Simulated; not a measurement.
GePt

The calculation's input:

```
crystal:
  lattice:
    - [-5.8271351762, 3.7445187411, 0.0]
    - [5.8271351762, 3.7445187411, 0.0]
    - [0.0, -3.7445187411, -6.1905450783]
  atoms:
    - { symbol: Ge, position: [0.6746392759, 0.4878694362, 0.4125087121] }
    - { symbol: Ge, position: [0.1746392759, 0.9878694362, 0.4125087121] }
    - { symbol: Ge, position: [0.8253607241, 0.0121305638, 0.5874912879] }
    - { symbol: Ge, position: [0.3253607241, 0.5121305638, 0.5874912879] }
    - { symbol: Ge, position: [0.7378694362, 0.4246392759, 0.9125087121] }
    - { symbol: Ge, position: [0.2378694362, 0.9246392759, 0.9125087121] }
    - { symbol: Ge, position: [0.7621305638, 0.0753607241, 0.0874912879] }
    - { symbol: Ge, position: [0.2621305638, 0.5753607241, 0.0874912879] }
    - { symbol: Pt, position: [0.2776010731, 0.2793850939, 0.8069861669] }
    - { symbol: Pt, position: [0.7776010731, 0.7793850939, 0.8069861669] }
    - { symbol: Pt, position: [0.2223989269, 0.2206149061, 0.1930138331] }
    - { symbol: Pt, position: [0.7223989269, 0.7206149061, 0.1930138331] }
    - { symbol: Pt, position: [0.5293850939, 0.0276010731, 0.3069861669] }
    - { symbol: Pt, position: [0.0293850939, 0.5276010731, 0.3069861669] }
    - { symbol: Pt, position: [0.9706149061, 0.4723989269, 0.6930138331] }
    - { symbol: Pt, position: [0.4706149061, 0.9723989269, 0.6930138331] }
basis:
  ecutwfc: 420
kpoints:
  mp_grid: { grid: [6, 6, 6] }
hamiltonian:
  xc: pbe
scf:
  occupations: { method: gaussian, width: 0.1 }
output:
  forces: true
  stress: true
  eigenvalues: true
  write_density: true
  write_potential: true
  elf: true
  volumetric_format: npy
relax:
  adjacent_minimum: "off"
  f_tol: 0.015
  max_steps: 60
  cell: { stress_tol: 0.15 }
```

Command:

```sh
dft run input.yaml --threads 2 --pin off --max-ram 5120MiB --backend cpu --events-out ev --progress --plain --runs-dir out
```

The fields are those of the relaxed geometry.

Space group Pnma.

Method: DFT PBE, scalar-relativistic, plane waves, PAW.

**What will maps of the valence pseudo-density and electron localisation function show?**

Ge–Pt (2.51 Å): the density is about 0.52 e/Å³ at the midpoint; the ELF is about 0.40 at the midpoint.
Ge–Pt (2.70 Å): ρ at the midpoint is about 0.36 e/Å³; the ELF is about 0.35 at the midpoint (no localised pair shows between them).

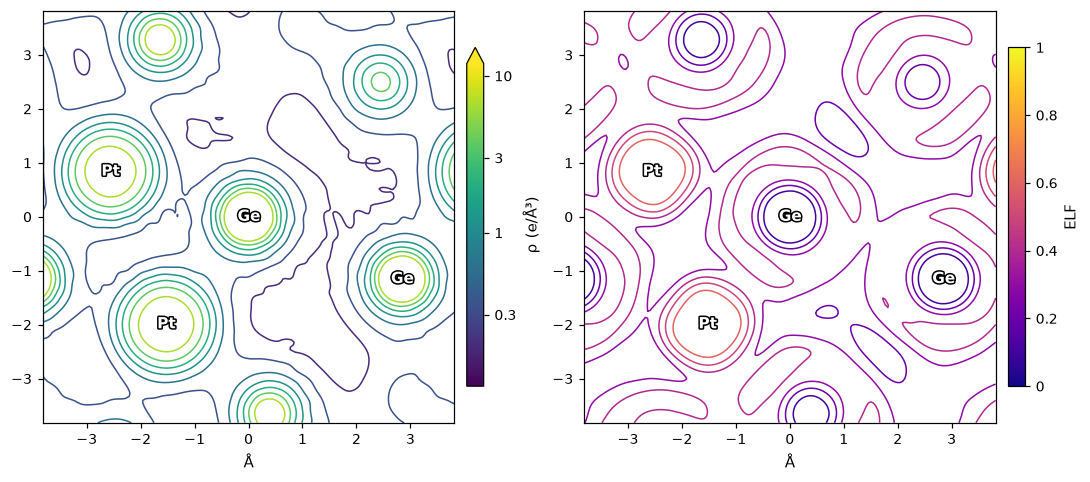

Computed valence pseudo-density and electron localisation function on the (100) plane of the calculation cell, in this order. Atoms just off the plane (Ge, 0.4 Å away) can leave unmarked features too.

The density is the valence pseudo-density of a PAW calculation; it isn't the true density close to the nuclei.

Time and hardware: the PBE cell relaxation behind this (16 atoms in its input) took 2 min on 2 threads of Intel Xeon 6975P-C (Granite Rapids), with a peak memory of 1.7 GiB. The host was shared with other jobs. The program was a development build.
